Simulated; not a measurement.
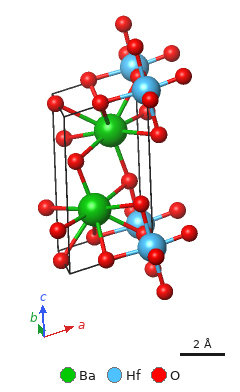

Starting structure of a crystal of Ba2HfO4 (built on the database structure type). Style: ball-and-stick. Shown: the cell of the calculation, reduced to other axes, from a free direction. Lengths and directions refer to the drawn axes.

Case: shaken.

Level of theory: DFT, PBEsol, plane waves, PAW.

Input
```yaml
crystal:
  lattice:
    - [-2.0506513268, 2.0826208207, 6.7075951051]
    - [1.9953912346, -2.0894933558, 6.6925491627]
    - [2.0566342477, 2.0954762767, -6.7097320959]
  atoms:
    - { symbol: Ba, position: [0.3551293771, 0.3443822625, -0.0125655461] }
    - { symbol: Ba, position: [0.6517942114, 0.6628692677, 0.0202450151] }
    - { symbol: Hf, position: [-0.0004553471, -0.0101757776, -0.0111679229] }
    - { symbol: O, position: [0.5003710057, -0.0142514896, 0.4665706567] }
    - { symbol: O, position: [0.0193919453, 0.4518147416, 0.4587643605] }
    - { symbol: O, position: [0.182599494, 0.1791698421, 0.0431872276] }
    - { symbol: O, position: [0.8291435785, 0.8097012208, -0.0294445463] }
kpoints:
  mp_grid: { grid: [6, 6, 6] }
hamiltonian:
  xc: pbesol
scf:
  occupations: { method: fermi_dirac, width: 0.05 }
relax:
  f_tol: 0.01
  cell: {}
  max_steps: 120
```

Launched with:
```bash
dft run input.yaml --threads 4 --pin off --max-ram 4608MiB --backend cpu --events-out ev --progress --plain --runs-dir out
```

Where does the relaxation end?

The largest move relative to the cell is that of O5, 0.19 Å roughly along [3 0 −1]. By element the largest moves are O 0.19 Å, Ba 0.12 Å, Hf 0.03 Å. The drawn cell changes as follows: a 4.052 → 4.147 Å (+2.3 %), b 4.178 → 4.147 Å (−0.7 %), c 7.289 → 7.283 Å (−0.1 %), α 73.4° → 73.5°, β 74.3° → 73.5°, γ 89.8° → 90.0°; the volume changes by +1.1 %. Some distances before and after: Ba2–O4 2.633 → 2.857 Å, Hf3–O5 1.850 → 2.073 Å, Hf3–O5 (another image) 2.207 → 2.073 Å, Hf3–O7 2.226 → 2.099 Å. Bond angles that change, for instance: Ba1–O5–Ba2 170.3° → 180.0°, Ba1–O5–Ba2 170.8° → 180.0°, Ba2–O5–Hf3 98.6° → 90.0°. The space group (tolerance 0.01 Å) goes from P1 (No. 1) to I4/mmm (No. 139). Over 6 accepted moves (8 points after the start) the energy falls by 103 meV per atom. The largest force component goes from 4 to 0.00032 eV/Å. The pressure goes from 2.59 to 0.00 GPa. At 2 points the geometry stayed and the basis and grid were re-selected for the new cell (energy shift of 0.7 meV per atom at most each time).

Step by step:

```
step  E − E(0), meV/atom  largest force component, eV/Å  pressure, GPa  volume, Å³/atom                      note
   0                0.00                         4.0417           2.59           16.204                          
   1              -54.53                         1.7406          -0.87           16.580                          
   2             -100.96                         0.1649          -0.83           16.455                          
   3             -101.95                         0.0395          -0.10           16.380                          
   4             -102.09                         0.0246           0.02           16.365                          
   5             -102.08                         0.0027          -0.01           16.372                          
   6             -102.79                         0.0027           0.05           16.372  same geometry, new basis
   7             -102.78                         0.0003           0.00           16.377                          
   8             -102.79                         0.0003           0.00           16.377  same geometry, new basis
```

The end point in the same view:

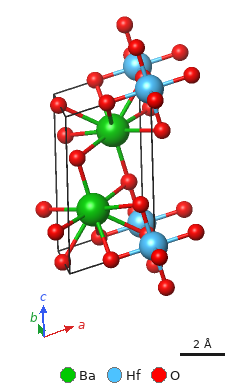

The PBEsol relaxation behind this (7 atoms in its input) took 4.5 min of wall time on 4 threads of AMD EPYC (Zen 3), with a peak memory of 0.74 GiB. The host was shared, and the program was a development build.
